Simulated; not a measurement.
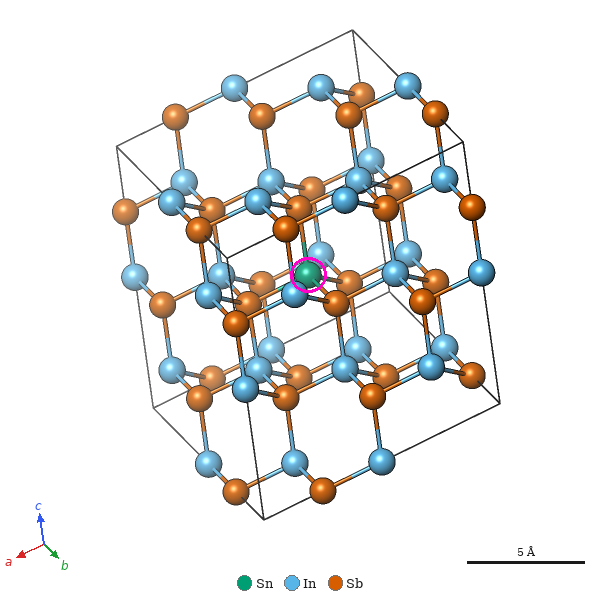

Crystal structure, ball-and-stick style, seen from a general direction. The supercell is outlined; an atom on or near a face, edge or corner is repeated at each equivalent position. The host is InSb, in a cell of 32 sites, and the cell is neutral. A ring marks the defect's site.

### What defect is present?

Tin on an indium site (a substitutional impurity). It is bonded to four Sb in a tetrahedral arrangement at about 2.9 Å.

The atoms were relaxed in the host's cell with DFT PBE, scalar-relativistic, plane waves, PAW.

Time and hardware: the PBE relaxation behind this took 2.5 min of wall time on 4 threads of AMD EPYC 7B13 (Zen 3). Shared machine; development build.
